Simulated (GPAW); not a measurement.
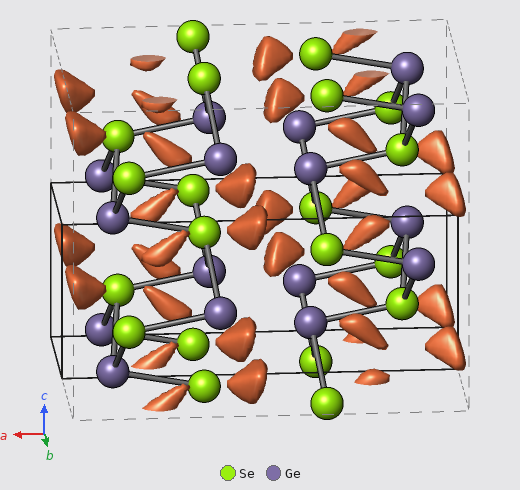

Crystal voids of GeSe (Pnma): the orange surface encloses the regions where the procrystal electron density, the sum of the densities of spherically averaged neutral Hartree-Fock atoms, is below 0.01 e/bohr³ (1×2×2 cells, view from a free direction). No self-consistent density enters. Pale faces close the region where the drawn box cuts it. The usual level for crystal voids is 0.002 e/bohr³; this crystal has almost no region below it, so a higher level is used, which marks the interstitial space of lowest density.

Origin of the cell: an entry of the Crystallography Open Database, as set up for an electronic-structure calculation.

```yaml
crystal:
  lattice:
    - [10.79000, 0.00000, 0.00000]
    - [0.00000, 3.82000, 0.00000]
    - [0.00000, 0.00000, 4.38000]
  atoms:
    - { symbol: Se, position: [0.14800, 0.25000, 0.50300] }
    - { symbol: Se, position: [0.64800, 0.25000, 0.99700] }
    - { symbol: Se, position: [0.35200, 0.75000, 0.00300] }
    - { symbol: Se, position: [0.85200, 0.75000, 0.49700] }
    - { symbol: Ge, position: [0.87900, 0.25000, 0.10600] }
    - { symbol: Ge, position: [0.37900, 0.25000, 0.39400] }
    - { symbol: Ge, position: [0.62100, 0.75000, 0.60600] }
    - { symbol: Ge, position: [0.12100, 0.75000, 0.89400] }
```

Q: What share of the cell is void by this measure?

A: The voids take about 2.9 % of the cell (5.3 Å³ of 180.5 Å³) and are bounded by about 32 Å² of surface per cell.

Q: What shape does the empty space take in three dimensions?

A: They are isolated pockets that do not connect across cells.

Q: How low does the density fall, and where?

A: To about 0.0078 e/bohr³ near 0.05, 0.75, 0.38 (fractional), 2.2 Å from the nearest nucleus.

Q: At what density do the voids first join through the crystal?

A: At about 0.011 e/bohr³, as one-dimensional channels along [100].

The PBE single point behind this (8 atoms in its input) took 3.3 min on one thread of Intel Xeon Platinum 8488C (Sapphire Rapids). The host was shared with other jobs, which can slow a run.
